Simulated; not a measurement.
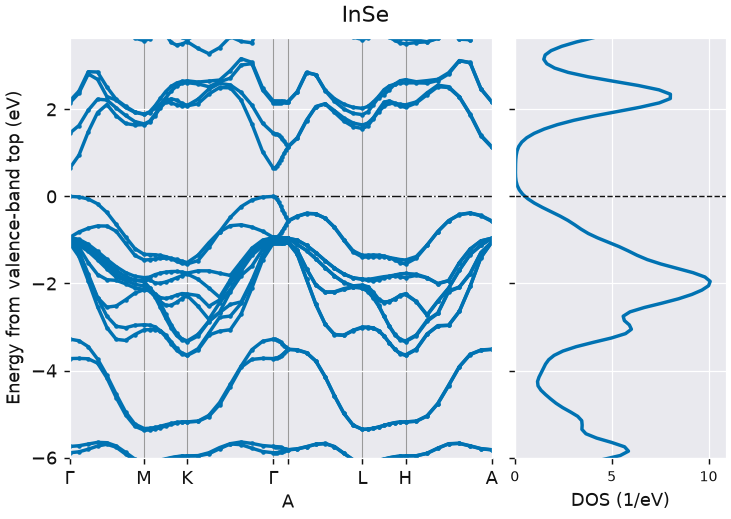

Band structure and density of states. Energies are counted from the top of the valence band. The path runs straight from each named point to the next. The DOS curve is built from the levels of the k mesh with Gaussians 0.55 eV wide, which also blur the band edges; ripples of that width can come from the mesh.

System: InSe, space group P-6m2, 8 atoms in the cell.

```
In Se
1.0
     4.04733    0.00000    0.00000
    -2.02366    3.50509    0.00000
     0.00000    0.00000   18.05206
In Se
4 4
Cartesian
  0.0000 2.3367 1.3971
  0.0000 2.3367 16.6550
  0.0000 0.0000 7.6289
  0.0000 0.0000 10.4231
  0.0000 2.3367 6.3721
  0.0000 2.3367 11.6800
  2.0237 1.1684 2.6537
  2.0237 1.1684 15.3984
```

Level of theory: PBEsol, all-electron LAPW, no spin polarisation, no spin-orbit coupling, 8×8×2 k mesh, Fermi-Dirac smearing of 0.05 eV.

Is there a gap? Give its size, its kind and where the band edges lie.

Answer. The material is gapped. The gap along this path is 0.64 eV and direct: both edges lie at Γ.

What are the direct gaps at A, H and Γ?

Answer. The direct gaps are 1.69 eV at A, 3.51 eV at H and 0.64 eV at Γ.

How many bands meet at the valence-band top?

Answer. The top valence level at Γ is a single band, not degenerate (spin aside).

How much do the top valence band and the lowest conduction band disperse along the path?

Answer. The top valence band spans 1.5 eV and the lowest conduction band 1.9 eV.

Spin-orbit coupling is left out, which matters for In and Se. LDA, GGA and most meta-GGA functionals understate gaps. Most measured crystals of this composition in the Crystallography Open Database have another space group (No. 160).

Timing: the PBEsol band structure behind this (8 atoms in its input) took 2.4 min (wall time) on 4 threads of Arm Neoverse V1, with a peak memory of 1.2 GiB. Launch command: `dft run input.yaml --threads 4 --pin off --max-ram 12288MiB --backend cpu --events-out ev --progress --plain --runs-dir out`. The host was shared, and the program was a development build.
